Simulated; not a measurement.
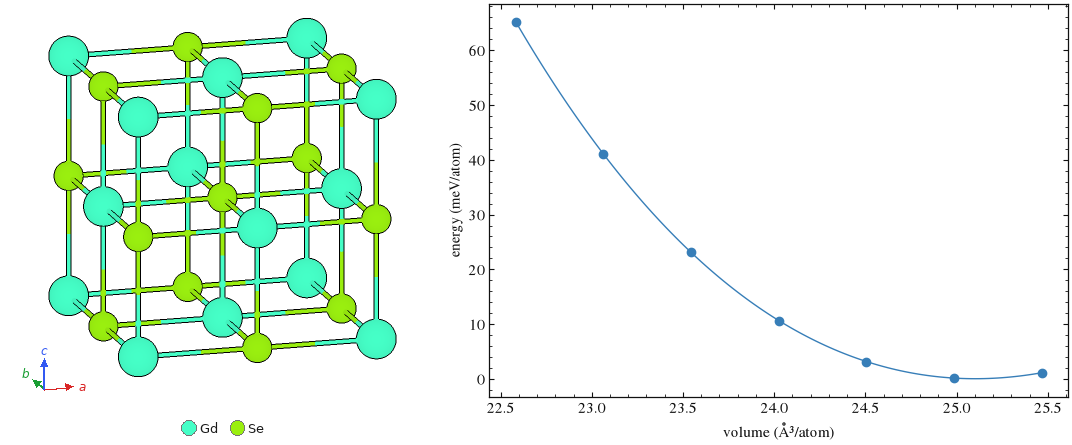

The plot gives the computed energy against volume for GdSe, space group Fm-3m (No. 225). The conventional cell is drawn beside the plot.

Structure:
```yaml
crystal:
  lattice:
    - [0.00000, 2.88550, 2.88550]
    - [2.88550, 0.00000, 2.88550]
    - [2.88550, 2.88550, 0.00000]
  atoms:
    - { symbol: Gd, position: [0.00000, 0.00000, 0.00000] }
    - { symbol: Se, position: [0.50000, 0.50000, 0.50000] }
```

Computed with an electronic-structure code: plane-wave DFT, collinear spins; energies at scaled volumes of the given cell, shape and fractions fixed, counted from the fit's minimum, third-order Birch-Murnaghan fit. Level: PBE, collinear spin.

```json
{"setting": "k mesh", "value": "8×8×8"}
{"setting": "occupations", "value": "Fermi–Dirac"}
{"setting": "smearing width", "value": "0.05 eV"}
{"setting": "potentials", "value": "built-in PAW"}
{"setting": "wave cutoff", "value": "420 eV"}
{"setting": "density cutoff", "value": "1680 eV"}
```

This calculation gives: equilibrium volume 25.10 Å³/atom and bulk modulus 67.9 GPa.

Now Se is replaced by S on all its sites, which gives GdS in the same structure. Predict the effect.

The equilibrium volume falls from 25.10 to 22.08 Å³/atom (−12 %) and the bulk modulus rises from 67.9 to 82.0 GPa (+21 %).

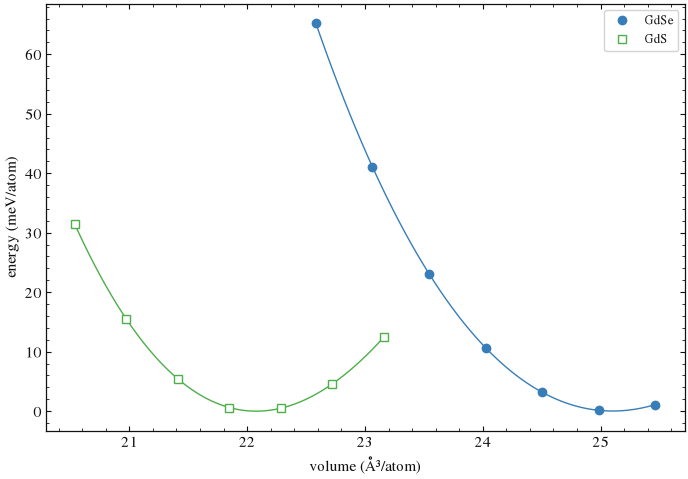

The two results together.

V0 and the bulk modulus come from third-order Birch–Murnaghan fits.

Of two timed runs behind this (PBE equation of state; inputs of 2 atoms), the shorter took 12 s of wall time and the longer 29 s, on 2 threads of Arm Neoverse V1 or Intel Xeon 6975P-C (Granite Rapids). The hosts were shared, so the times are rough. The program was a development build.
